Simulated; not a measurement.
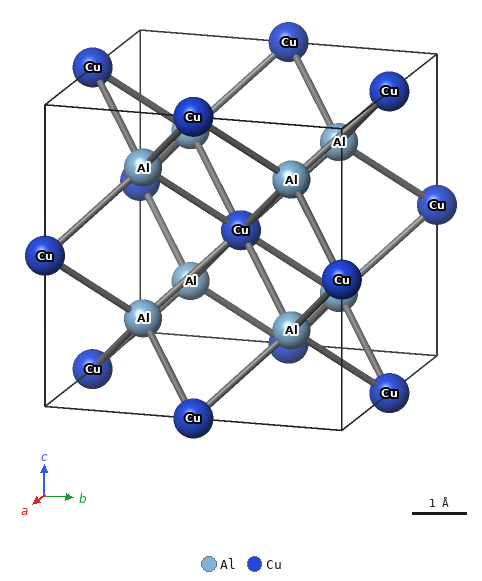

Lattice vibrations of crystalline Al2Cu, space group Fm-3m (No. 225), at the zone centre. The picture is a ball-and-stick view of the conventional cell (4 times the calculation's cell), seen slightly off an axis. Lengths and directions refer to the drawn axes.

Method: DFT PBE, scalar-relativistic, plane waves, PAW.

Input file:
```yaml
crystal:
  lattice:
    - [-2.0452732739, 2.0452732739, 2.8924536688]
    - [2.0452732739, -2.0452732739, 2.8924536688]
    - [2.0452732739, 2.0452732739, -2.8924536688]
  atoms:
    - { symbol: Al, position: [0.75, 0.25, 0.5] }
    - { symbol: Al, position: [0.25, 0.75, 0.5] }
    - { symbol: Cu, position: [0.5, 0.5, 0.0] }
basis:
  ecutwfc: 420
kpoints:
  mp_grid: { grid: [16, 16, 16] }
hamiltonian:
  xc: pbe
scf:
  occupations: { method: fermi_dirac, width: 0.15 }
output:
  eigenvalues: true
phonons:
  method: dfpt
  eigenvectors: true
```

Launched with:
```bash
dft run input.yaml --threads 1 --pin off --max-ram 2560MiB --backend cpu --events-out ev --progress --plain --runs-dir out
```

The frequencies depend somewhat on the k-mesh and the smearing.

Which optical modes does it have, at what frequencies, and is it stable there?

The calculation's cell holds 3 atoms, so there are 6 optical modes, in 2 levels. The optical modes span T₁u + T₂g. No level is unstable.

```json
{"level": "1", "symmetry": "T₁u", "frequency (cm⁻¹)": "255", "activity": "infrared-active"}
{"level": "2", "symmetry": "T₂g", "frequency (cm⁻¹)": "274", "activity": "Raman-active"}
```

In this calculation the crystal has no gap, so free carriers would screen its infrared response.

The displacement patterns (one member of each degenerate set):

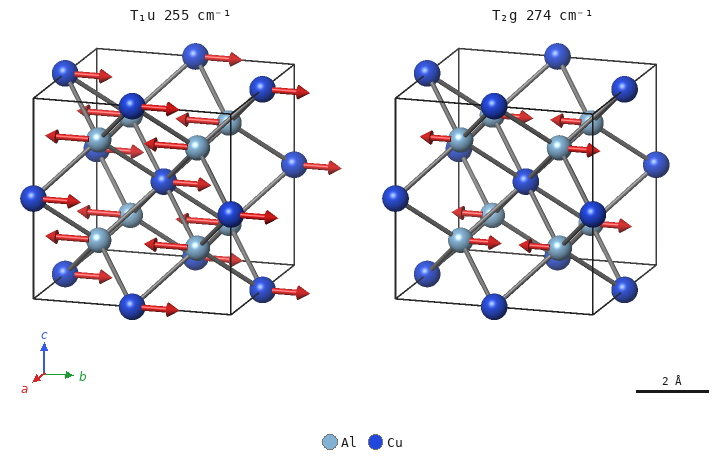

Cost: the PBE phonon run behind this took 56 s of wall time on one thread of Intel Xeon Platinum 8488C (Sapphire Rapids), with a peak memory of 1.1 GiB. The host was shared, so the time is rough. The program was a development build.
